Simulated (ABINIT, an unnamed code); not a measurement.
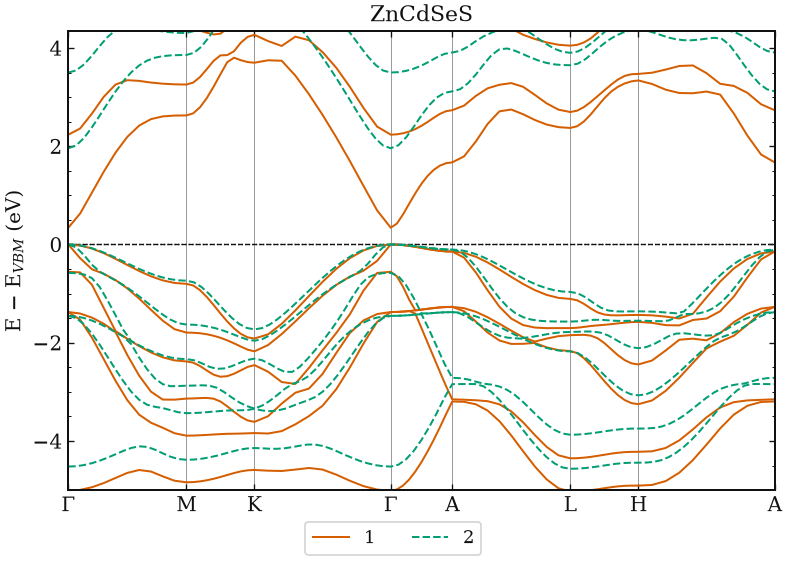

Band structures of ZnCdSeS, space group P3m1, 4 atoms in the cell (a = 4.108 Å, c = 6.828 Å (hexagonal axes)), by two methods on the same cell. Each is counted from its own valence-band top.

**Which curve is which? The methods: TB-mBJ (ABINIT), LDA (unnamed-code LAPW).**

1 is LDA (unnamed-code LAPW); 2 is TB-mBJ (ABINIT). LDA (unnamed-code LAPW) gives a gap of 0.34 eV along the path and TB-mBJ (ABINIT) gives a gap of 1.96 eV along the path.

Settings. LDA (unnamed-code LAPW): all-electron LAPW, no spin polarisation, no spin-orbit coupling, 8×8×4 k mesh, Fermi-Dirac smearing of 0.05 eV (unnamed code). TB-mBJ (ABINIT): JTH PAW LDA v2.0, no spin polarisation, no spin-orbit coupling, 5×5×2 k mesh, 707 eV cutoff, Fermi-Dirac smearing of 0.05 eV (ABINIT).

Bands are joined in order of energy. The two runs differ in program as well. Spin-orbit coupling is left out, which matters for Se. The cell comes from a database of computed structures, and whether it is the stable form of this composition wasn't checked. TB-mBJ (ABINIT): the k mesh is coarse, so the values aren't converged. TB-mBJ (ABINIT): the constant c of TB-mBJ comes from the pseudo density here, which moves gaps by up to 0.3 eV between sets of potentials. TB-mBJ (ABINIT): the PAW data sets were made with another functional. LDA, GGA and most meta-GGA functionals understate gaps. The cell is at −5 GPa in LDA.

Wall times with 4 atoms in the input: LDA band structure in the unnamed code, 4.1 min on 2 threads of Intel Xeon at 2.5 GHz (Skylake/Cascade Lake). Time covers all that its run computed. The hosts were shared with other jobs. The unnamed code was a development build.
